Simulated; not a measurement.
System: cubic antiperovskite-type Na₃OBr, space group Pm-3m (No. 221), 5 atoms in the cell, relaxed with r2SCAN.

Space group Pm-3m (No. 221). a = 4.536 Å, b = 4.536 Å, c = 4.536 Å, α = 90.00°, β = 90.00°, γ = 90.00°
```json
{"atom": "Na", "site": "3c", "symmetry": "4/mm.m", "x": "0.0000", "y": "0.5000", "z": "0.5000"}
{"atom": "Br", "site": "1a", "symmetry": "m-3m", "x": "0.0000", "y": "0.0000", "z": "0.0000"}
{"atom": "O", "site": "1b", "symmetry": "m-3m", "x": "0.5000", "y": "0.5000", "z": "0.5000"}
```

Level of theory: PBE, built-in PAW set, no spin polarisation, no spin-orbit coupling, 6×6×6 k mesh, 420 eV cutoff, Fermi-Dirac smearing of 0.02 eV.

Predict the main features of the band structure. The path is Γ–X–M–Γ–R–X|R–M.

The bands leave a gap. The gap along this path is 2.02 eV and direct: both edges lie at Γ. Three bands meet at the valence-band top at Γ: it is triply degenerate (spin aside). The direct gaps are 2.02 eV at Γ, 4.71 eV at M and 4.45 eV at X.

Spin-orbit coupling is left out, which matters for Br. LDA, GGA and most meta-GGA functionals understate gaps. The cell comes from a database of computed structures, and whether it is the stable form of this composition wasn't checked.

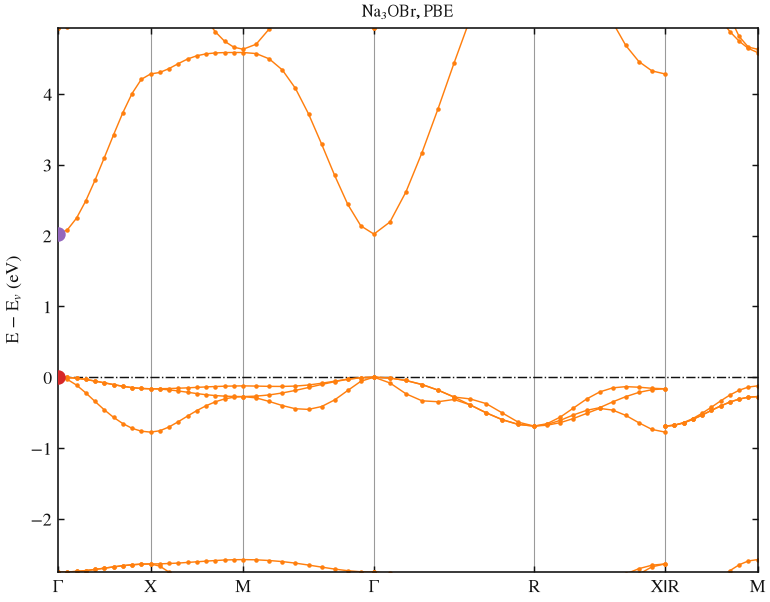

Band structure. Energies are counted from the top of the valence band.

Cost: the PBE band structure behind this (5 atoms in its input) needed 1.7 s of wall time on 4 threads of Arm Neoverse V1, with a peak memory of 0.37 GiB. The command was `dft run input.yaml --threads 4 --pin off --max-ram 5529MiB --backend cpu --events-out ev --progress --plain --runs-dir out`. The host was shared, and the program was a development build.
